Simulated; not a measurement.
## InAs: field-gradient calculation

The run: field-gradient calculation of InAs (F-43m, 2 atoms in the cell). Method and program: DFT, PBE, PAW with the program's default frozen-core files, scalar-relativistic, no spin polarisation.

The structure derives from an entry of the Crystallography Open Database. Its volume is 1.03 times that of the source entry. It belongs to a series of runs on one base structure; here: volume scaled by 1.03, PAW files.

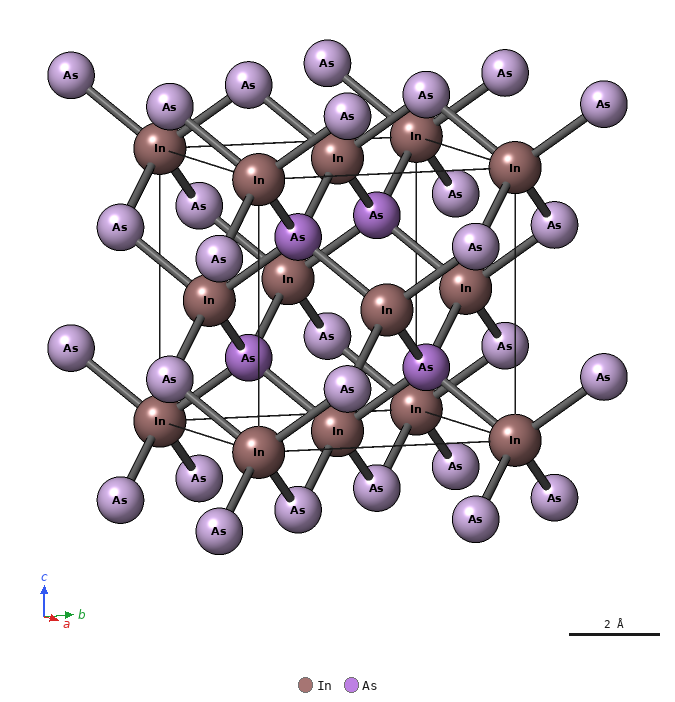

The input geometry (ball-and-stick view of the cell 4 times as large as that of the calculation, set on its symmetry axes, seen slightly off an axis; neighbours outside the cell are drawn fainter). Near neighbours in the crystal (not all of them lie inside the picture): In has 4 As at 2.64 Å; As has 4 In at 2.64 Å.

### The input
```yaml
crystal:
  lattice:
    - [0.0, 3.0539425414, 3.0539425414]
    - [3.0539425414, 0.0, 3.0539425414]
    - [3.0539425414, 3.0539425414, 0.0]
  atoms:
    - { symbol: In, position: [0.0, 0.0, 0.0] }
    - { symbol: As, position: [0.75, 0.75, 0.75] }
kpoints:
  mp_grid: { grid: [10, 10, 10] }
scf:
  occupations: { method: fermi_dirac, width: 0.08 }
hamiltonian:
  xc: pbe
  pseudopotentials: { kind: paw }
output:
  forces: true
  stress: true
  eigenvalues: true
  efg: { contact_densities: true }
  write_density: true
  write_potential: true
  elf: true
  volumetric_format: npy
```

Machine: 1 thread of Arm Neoverse V1, 24 GiB of memory available, shared host.

Run as:
```bash
dft run input.yaml --threads 1 --pin off --max-ram 2048MiB --backend cpu --events-out ev --progress --plain --runs-dir out
```

### Output
```
In: output.efg is read without spin–orbit coupling, which moves field gradients at and beside such atoms by some per cent and up to a factor of two; PAW files take it under magnetization.noncollinear and magnetization.spin_orbit
Engine: dft, aarch64-unknown-linux-gnu
Pseudopotentials: kind: paw
Pseudopotential: In, paw, valence charge 13, recommended cutoff 420 eV (normal), In.paw
Pseudopotential: As, paw, valence charge 15, recommended cutoff 420 eV (normal), As.paw
Functional definition: PBE
  parameter kappa = 0.804
  parameter beta = 0.06672455060314922
  exchange = pbe_x(kappa = kappa, mu = beta*pi^2/3)
  correlation = pbe_c(beta = beta)
Crystal: 2 atoms, lattice volume = 56.966 Å³
Basis set: ecut = 420 eV, 1139 PW (Γ), exchange–correlation on 60×60×60 points (8 copies of the dense FFT grid, shifted against one another)
Bands: 18, of which v1, the nominal top of the filled ones, is band 14 counted from 1 (13 counted from 0)
Symmetry: 24 space group operations
Space group: F-43m (ITA 216), of the structure as read, at distance tolerance 3.8e-5 Å
k-points: 47 of 1000 (time reversal used)
Non-local potential: In, projectors of the file, l = 0: 2, l = 1: 2, l = 2: 2, l = 3: 2
Non-local potential: As, projectors of the file, l = 0: 2, l = 1: 2, l = 2: 3, l = 3: 1
PAW form: soft (Blöchl's): semilocal exchange-correlation on the pseudo side does not see the compensation charge
PAW one-centre angular grid: In, 590 points (default); XC on 64 Gauss nodes
PAW one-centre angular grid: As, 590 points (default); XC on 64 Gauss nodes
Initial density: superposition of atomic densities (neutral atoms: chi_scale 0, normalization atom), corrected by the library's trained network
Initial wavefunctions: pseudopotential atomic-orbital guess
Functional: x = pbe(κ = 0.804, μ = 0.2195149727645171), c = pbe(β = 0.06672455060314922)
SCF iter   1: F=—  HF=-10454.458405 eV  |F-HF|=—  |Δ(HF+E_count)|=         —  Δρ=2.47e-3  dr2=7.65e-3  ethr=1.77e-3  ⟨swp⟩=5.9  Hψ=4157  notcnv=0
preconditioner: auto → none  [insulator: Δε(μ)=0.840 eV  Ē_g=14.619 eV  σ=0.080 eV  W_gap=0.89  n_scr=14 (ndim 8)  ℏωp=20.9 eV  f_vac=0.112  D(μ)=0.02/eV (n_scr^D=0)  ε∞_Penn≈3.0]
SCF iter   2: F=—  HF=-10454.455332 eV  |F-HF|=—  |Δ(HF+E_count)|=   3.07e-3  Δρ=1.02e-3  dr2=6.69e-4  ethr=2.73e-5  ⟨swp⟩=2.0  Hψ=1756  notcnv=0
SCF iter   3: F=—  HF=-10454.455197 eV  |F-HF|=—  |Δ(HF+E_count)|=   1.34e-4  Δρ=3.02e-4  dr2=6.83e-5  ethr=2.39e-6  ⟨swp⟩=2.0  Hψ=1270  notcnv=0
SCF iter   4: F=—  HF=-10454.455242 eV  |F-HF|=—  |Δ(HF+E_count)|=   4.45e-5  Δρ=1.07e-4  dr2=7.56e-6  ethr=2.44e-7  ⟨swp⟩=2.0  Hψ=1035  notcnv=0
SCF iter   5: F=—  HF=-10454.455252 eV  |F-HF|=—  |Δ(HF+E_count)|=   1.02e-5  Δρ=3.26e-5  dr2=6.99e-7  ethr=2.70e-8  ⟨swp⟩=2.0  Hψ=1507  notcnv=0
SCF iter   6: F=-10454.455252 eV  HF=-10454.455252 eV  |F-HF|=5.57e-9  |Δ(HF+E_count)|=   5.97e-8  Δρ=5.68e-6  dr2=1.40e-8  ethr=3.57e-10  ⟨swp⟩=10.0  Hψ=6422  notcnv=0
SCF 1 converged in 6 iterations: F = -10454.455252 eV  dr2 = 1.40e-8
  Residual-converged pass: ⟨swp⟩=1.0  Hψ=1034  notcnv=0  max |occ|·‖R‖ = 7.0e-9 eV (tolerance 1.0e-8 eV)  dr2=1.40e-8  dr2_onsite=3.38e-8  max |Δocc| = 1.6e-11
  greatest PAW one-centre occupation: 0.999 electrons in one spin orbital (limit 2), on the As atom at site 1 (counted from 0), in its partial waves of l = 2
```

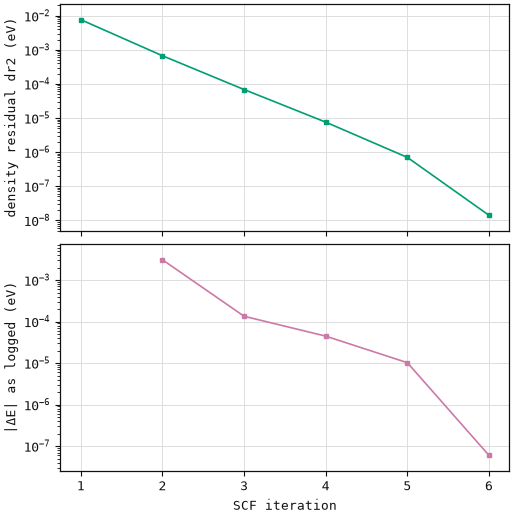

Convergence of the self-consistent field: density residual dr2 and size of the energy change against the SCF iteration. The residual falls at every step.

```
SCF converged after 6 iterations
Free energy (F): -10454.455252 eV
Harris-Foulkes:  -10454.455252 eV  (|F-HF|=5.57e-9)
Internal energy: -10454.454529 eV  (E = F + TS)
E sigma→0 (E₀):  -10454.454891 eV
Entropy (-TS):   -0.000723 eV (-0.361 meV/atom)
Fermi energy:    7.622724 eV
--- Per-component energies (eV) ---
  E_band       = -321.191667
  E_kinetic    = 346.343001
  E_local      = -3315.175179  (includes V_loc(G=0)·N_el)
  E_nonlocal   = -303.320594
  E_hartree    = 1600.780949
  E_xc         = -294.338536
  E_vxc        = -178.352132  (∫ρ·V_xc dr)
  E_paw        = -5990.695029  (= ΣΔE_a)
  E_vpaw       = -72.253852  (= ΣTr[D̂ρ^β])
  E_aug_tail   = 0.000034  (compensation charges beyond the density's cutoff)
  E_ewald      = -2498.049174
  E_smearing   = -0.000723  (= −TS)
  E_closure    = 0.000000  (closes the sum)
  Σ components = -10454.455252   (vs F -10454.455252, Δ=0.00e0)
--- Forces (eV/Å), atoms counted from 1 ---
  atom   1  In    -0.00000000     0.00000000     0.00000000
  atom   2  As     0.00000000    -0.00000000     0.00000000
  max |Σ_I F_I| component: 2.38e-16 eV/Å
--- Stress (GPa, compression-positive) ---
        2.041611       0.000000       0.000000
        0.000000       2.041611       0.000000
        0.000000       0.000000       2.041611
  P = ⅓ Tr σ = 2.0416 GPa (20.416 kbar)
--- PAW observables at the nuclei: V_zz in 10²¹ V/m², potentials from the cell's mean, atoms counted from 1 ---
  atom   1  In V_zz =    -0.000000   η = 0.0000   by run symmetry: forbidden
            electrostatic potential = -7936.412075 V   contact ρ = 1133013.578021 e/Å³
  atom   2  As V_zz =    +0.000000   η = 0.0000   by run symmetry: forbidden
            electrostatic potential = -4514.566617 V   contact ρ = 235497.535690 e/Å³
--- Band table (eV; the first three rows and the last of 47) ---
  k-point 0: bands = ["-27.4862", "-27.4862", "-27.4862", "-27.4792", "-27.4792", "-6.8763", "-6.8763", "-6.8763", "-6.7626", "-6.7626", "-4.2225", "7.1003", "7.4510", "7.4510", "7.4510", "11.3549", "11.3549", "11.3549"]
  k-point 1: bands = ["-27.4862", "-27.4862", "-27.4862", "-27.4791", "-27.4791", "-6.8879", "-6.8728", "-6.8728", "-6.7627", "-6.7627", "-4.1240", "5.9029", "7.3295", "7.3295", "8.3071", "11.4058", "11.5364", "11.5364"]
  k-point 2: bands = ["-27.4862", "-27.4861", "-27.4861", "-27.4791", "-27.4791", "-6.9169", "-6.8643", "-6.8643", "-6.7623", "-6.7623", "-3.8448", "4.4847", "7.0549", "7.0549", "8.6500", "11.9041", "11.9041", "11.9959"]
  k-point 46: bands = ["-27.4863", "-27.4860", "-27.4857", "-27.4791", "-27.4789", "-7.0218", "-6.8281", "-6.8088", "-6.7786", "-6.7533", "-2.2980", "1.8691", "4.6805", "4.7581", "11.0834", "11.2200", "13.1134", "13.8916"]
```

### File rho_z.tsv
```
# z_ang	rho[e/angstrom^3]
# format = dft-planar-average/11
# lattice	0.000000000	3.053942541	3.053942541
# lattice	3.053942541	0.000000000	3.053942541
# lattice	3.053942541	3.053942541	0.000000000
# sites	2
# site	49	0.000000000	0.000000000	0.000000000
# site	33	4.580913812	4.580913812	4.580913812
0.000000	8.278171e-1
0.143964	7.679263e-1
0.287928	6.561944e-1
0.431893	5.181470e-1
0.575857	3.816641e-1
0.719821	2.670406e-1
0.863785	1.836563e-1
1.007750	1.305422e-1
1.151714	1.002201e-1
1.295678	8.429147e-2
1.439642	7.723854e-2
1.583607	7.643337e-2
1.727571	8.064978e-2
1.871535	8.953436e-2
2.015499	1.032742e-1
2.159463	1.228459e-1
2.303428	1.525778e-1
2.447392	2.043642e-1
2.591356	3.001772e-1
2.735320	4.647368e-1
2.879285	7.005247e-1
3.023249	9.585105e-1
3.167213	1.144505e0
3.311177	1.181228e0
3.455142	1.075551e0
3.599106	9.153812e-1
3.743070	7.976461e-1
3.887034	7.635314e-1
4.030998	7.911759e-1
4.174963	8.283586e-1
```

### File v_z.tsv
```
# z_ang	v_es[eV]	v_tot[eV]
# format = dft-planar-average/11
# xc	pbe
# density_cutoff_ev	1680
# datasets	In=:simpson_from_first_knot:soft	As=:simpson_from_first_knot:soft
# lattice	0.000000000	3.053942541	3.053942541
# lattice	3.053942541	0.000000000	3.053942541
# lattice	3.053942541	3.053942541	0.000000000
# sites	2
# site	49	0.000000000	0.000000000	0.000000000
# site	33	4.580913812	4.580913812	4.580913812
0.000000	3.450463e-1	-1.113741e1
0.143964	1.115832e0	-9.965027e0
0.287928	1.914579e0	-8.641690e0
0.431893	2.812369e0	-7.105914e0
0.575857	3.880052e0	-5.306635e0
0.719821	5.094943e0	-3.301260e0
0.863785	6.388490e0	-1.233454e0
1.007750	7.642409e0	6.844984e-1
1.151714	8.704570e0	2.224772e0
1.295678	9.460788e0	3.230818e0
1.439642	9.939959e0	3.792701e0
1.583607	1.021722e1	4.082659e0
1.727571	1.030171e1	4.097332e0
1.871535	1.018542e1	3.796383e0
2.015499	9.802308e0	3.135111e0
2.159463	9.108977e0	2.078281e0
2.303428	8.243955e0	7.825320e-1
2.447392	7.451731e0	-4.829503e-1
2.591356	6.896032e0	-1.551396e0
2.735320	6.580879e0	-2.388704e0
2.879285	6.383753e0	-3.080282e0
3.023249	6.121992e0	-3.795877e0
3.167213	5.565608e0	-4.763347e0
3.311177	4.588080e0	-6.133609e0
3.455142	3.287914e0	-7.824816e0
3.599106	1.887180e0	-9.580103e0
3.743070	6.407424e-1	-1.108764e1
3.887034	-2.159765e-1	-1.207647e1
4.030998	-5.252988e-1	-1.239142e1
4.174963	-2.819303e-1	-1.202787e1
```

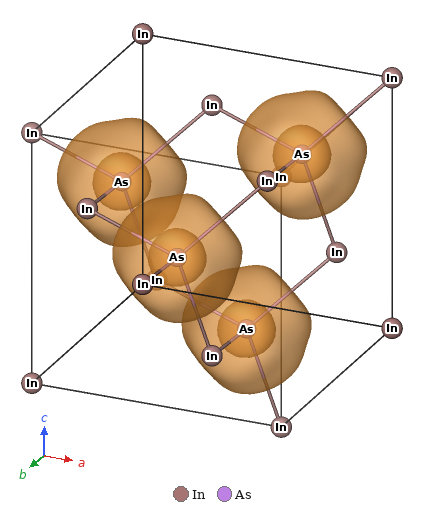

Isosurface of the ELF at 0.55 (orange), seen at an oblique angle. Only the valence region is drawn (cores and ρ < 0.01 e/Å³ removed). Sticks mark near contacts. The outline is the cell set on symmetry axes. Profiles from the grid: In–As (2.64 Å): the ELF peaks at about 0.75 between the atoms (localised, shared-pair bonding). The plotted fields are those of the smooth pseudo-waves, so they aren't physical inside the PAW spheres.

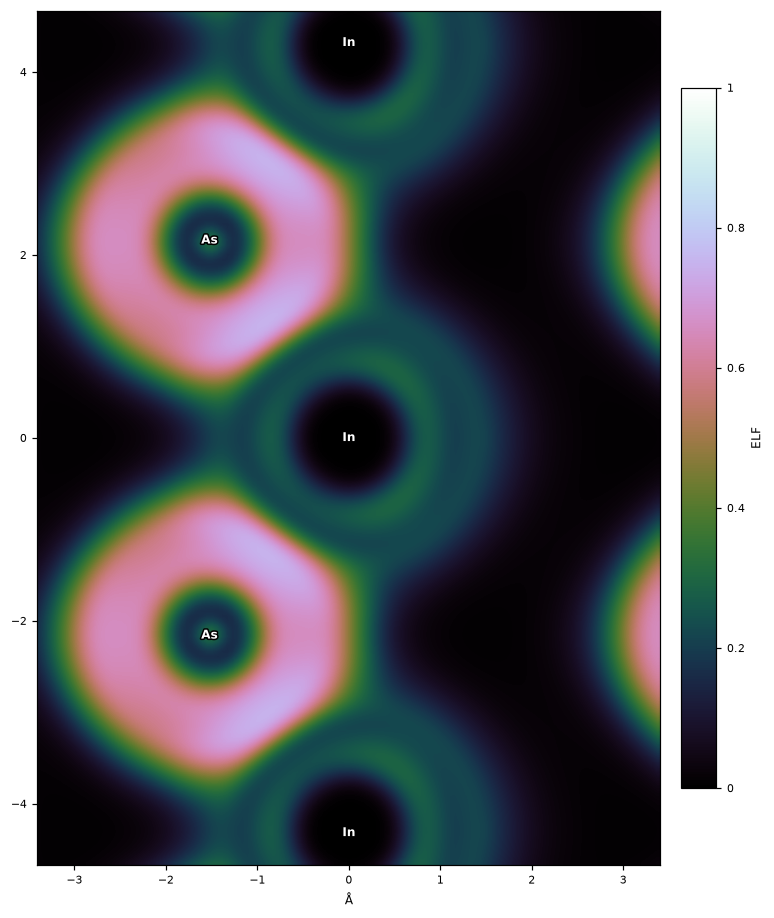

ELF on the (101) plane of the conventional cell. The plane passes through In and As nuclei. In–As (2.64 Å): the ELF peaks at about 0.75 between the atoms, which marks a covalent bond.

### Results in brief

- outcome: converged
- space group (tolerance 0.01 Å): F-43m (216)
- electrons treated: 28
- free energy: −10454.4553 eV
- Fermi energy: 7.623 eV
- pressure: 2.04 GPa
- field gradient V_zz (10²¹ V/m²): zero at all sites
- largest force (length of the vector): under 0.001 eV/Å
- wall time: 7.9 s
- peak memory: 0.4 GiB

The program warns: the field gradients leave out spin–orbit coupling.
